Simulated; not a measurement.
A point defect in HfO2. A set of calculations on one system.

Supercell: a = 7.52 Å, b = 7.52 Å, c = 11.57 Å, α = 72.76°, β = 72.76°, γ = 79.54°.

Level of theory: DFT PBE, scalar-relativistic, plane waves, PAW.

Core electrons are frozen (PAW), so the maps are meaningful between the atoms, not at the nuclei.

Part 1: The defect

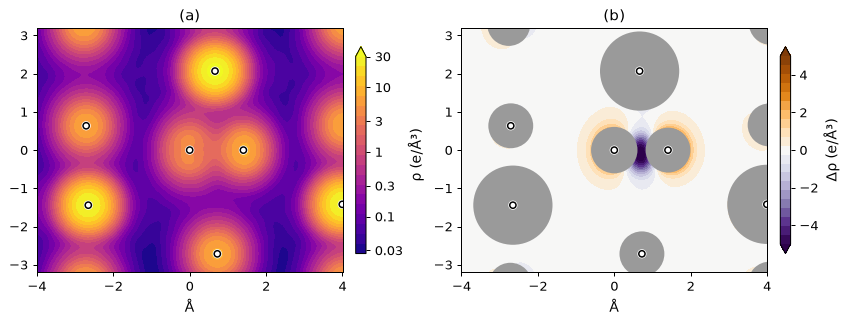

A point defect in HfO2, in a 48-site supercell (relaxed): (a) valence pseudo-density and (b) its difference from the perfect crystal, on a plane through the defect site (centre) and two of its neighbours; periodic copies of the defect may show near the edges. Circles mark nuclei; grey discs cover the cores in (b).

Host space group P4_2/mnm; k mesh 2×2×1, Gaussian smearing of 0.05 eV; spin-polarised. The host cell comes from a database of computed structures, not from a measurement. Periodic copies of the defect are only 7.5 Å apart, so its states may overlap. The defect started at one place with small seeded moments; other sites and spin states weren't tried.

Question: Which defect is it: interstitial N, a hafnium vacancy or interstitial H?

Answer: Interstitial N: the cell holds an extra atom off the host sites. Counted by group (filled d shells left out), the cell holds 5 valence electrons more than the perfect one.

Part 2: Spin

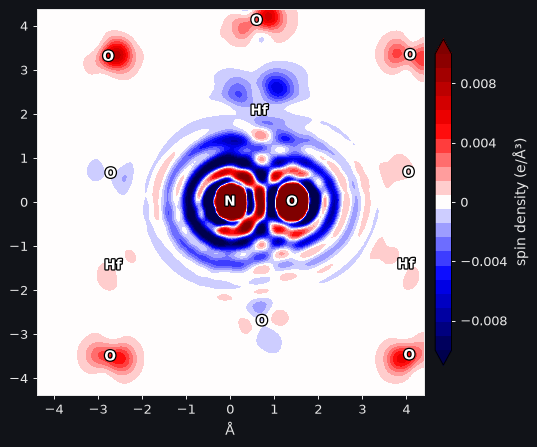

Interstitial N in HfO2 (48-site supercell, relaxed). Spin density (up less down): a map on a plane through the defect site (centre) and two of its neighbours; periodic copies of the defect may show near the edges.

Question: What does the spin density show?

Answer: The supercell carries 1.0 μB. The unpaired spin is localised: about 95 % of it stands above the even share that like atoms far from the site hold, and about 75 % lies on the two atoms within 1.7 Å of the site, out of 49. The largest shares are on the N atom at the site (50 %) and one O atom 1.4 Å from the site (25 %). Shares are sums over atomic cells sized by the Bader volumes, so neighbours' cells catch the tails of the central atom's orbitals, and their own moments can be near zero or opposite.

Part 3: States near the Fermi level

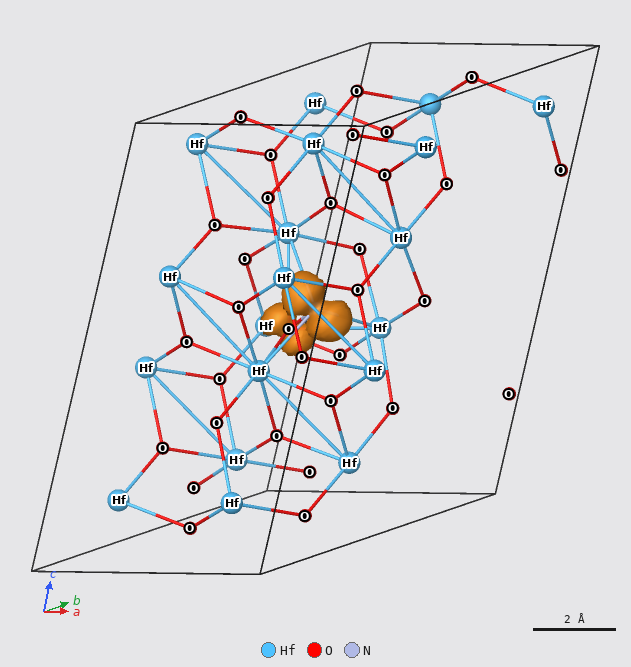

Interstitial N in HfO2 (48-site supercell, relaxed). Density of the Kohn–Sham states between +0.32 and +0.50 eV from the Fermi level (set midway between the highest filled and lowest empty level), scaled to one electron: orange surface at 0.1 1/Å³, in the supercell (defect at the centre) seen at an oblique angle.

Question: Describe this state.

Answer: The state is localised: about 90 % of it stands above the even share that like atoms far from the site hold, and about 70 % lies on the two atoms within 1.7 Å of the site, out of 49. The largest shares are on the N atom at the site (45 %) and one O atom 1.4 Å from the site (25 %).
- Shares are sums over atomic cells sized by the Bader volumes.
- Projected on a minimal set of atomic orbitals, a measure other than the cells, its character is N 2p (45 %), O 2p (40 %) and Hf 5d (15 %).
- The window holds 1 spin-orbital, empty, all of one spin.
- The perfect supercell's gap on this k mesh is 4.0 eV (semilocal functionals narrow gaps, and a coarse mesh can miss the band edges).

Part 4: Changing the charge

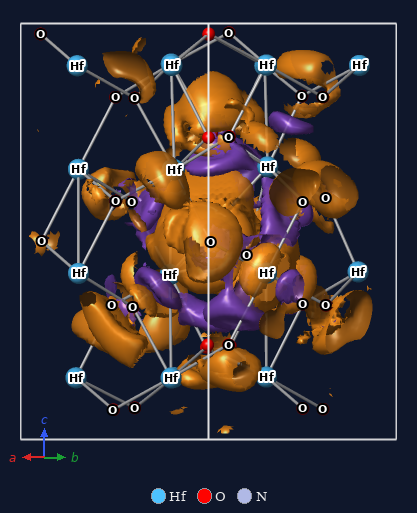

Interstitial N in HfO2 (48-site supercell, charge −1 at the neutral defect's positions). Change of density from the neutral defect, for each electron added, positive where density is gained: orange surfaces at +0.004 and purple ones at −0.004 1/Å³, in the supercell (defect at the centre) seen along [110] (the regions close to the nuclei are left out). Cores are masked to 1.0 Å (Hf), 0.6 Å (O) and 0.6 Å (N).

Host space group P4_2/mnm; k mesh 2×2×1, Gaussian smearing of 0.05 eV; spin-polarised; the charge is compensated by a uniform background, with no correction for the cell's size. The N atom has relaxed 1.1 Å away from where it was put; distances are from its end position. The host cell comes from a database of computed structures, not from a measurement. Periodic copies of the defect are only 7.5 Å apart, so its states may overlap. The defect started at one place with small seeded moments; other sites and spin states weren't tried.

Question: Where does the charge come from or go?

Answer: The map is the change of the whole density, so it holds the host's screening as well as the carrier: about 35 % of it stands above the even share that like atoms far from the site hold, and about 30 % lies on the two atoms within 1.7 Å of the site, out of 49. The largest shares are on the N atom at the site (20 %) and one O atom 1.4 Å from the site (10 %). Shares are sums over atomic cells sized by the Bader volumes. The moment goes from 1.0 to 0.0 μB. The moment changes by about one μB, so the electron added is of one spin; this alone doesn't say whether it belongs to the defect or to a host band.

Run times: 5.8 min (neutral defect), 23 s (perfect supercell), 5.8 min (state densities) and 5.6 min (charged defect), on 4 threads of Arm Neoverse N1, on a shared host.
